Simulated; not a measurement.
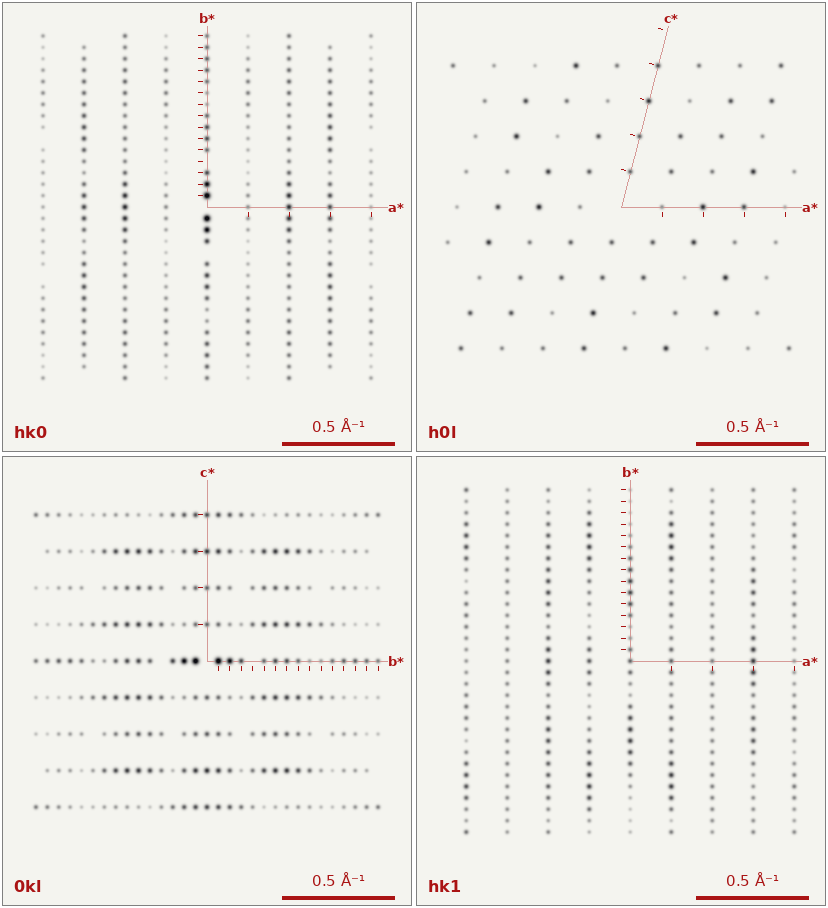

Simulated precession-type sections (X-rays; kinematic intensities, B = 0.5 Å²). The ticks mark integer indices of the conventional cell.

The compound is P. Structure: coordinates from a relaxation with the program, DFT r2SCAN, scalar-relativistic, plane waves, PAW.

Read the reciprocal cell and give the direct cell.

a* = 0.183, b* = 0.051, c* = 0.163 Å⁻¹, β* = 75.3°; the cell is monoclinic with a = 5.65 Å, b = 19.64 Å, c = 6.34 Å, β = 104.68°.

List the systematic absences.

Reflections are present only under these conditions. hkl: no condition; hk0: no condition; h0l: no condition; 0kl: no condition; h00: no condition; 0k0: no condition; 00l: no condition. The lattice is primitive (P). A few very weak reflections are below the display threshold.

Which space groups fit?

The intensities have Laue symmetry 2/m (the hk0 layer shows 2mm, hk1 shows m). With these conditions the candidates are P2 (No. 3), Pm (No. 6), P2/m (No. 10). Diffraction geometry alone does not choose among them; the structure has Pm.

Timing: the r2SCAN cell relaxation behind this (10 atoms in its input) took 3.7 min of wall time on 4 threads (processor not recorded). The program was a development build.
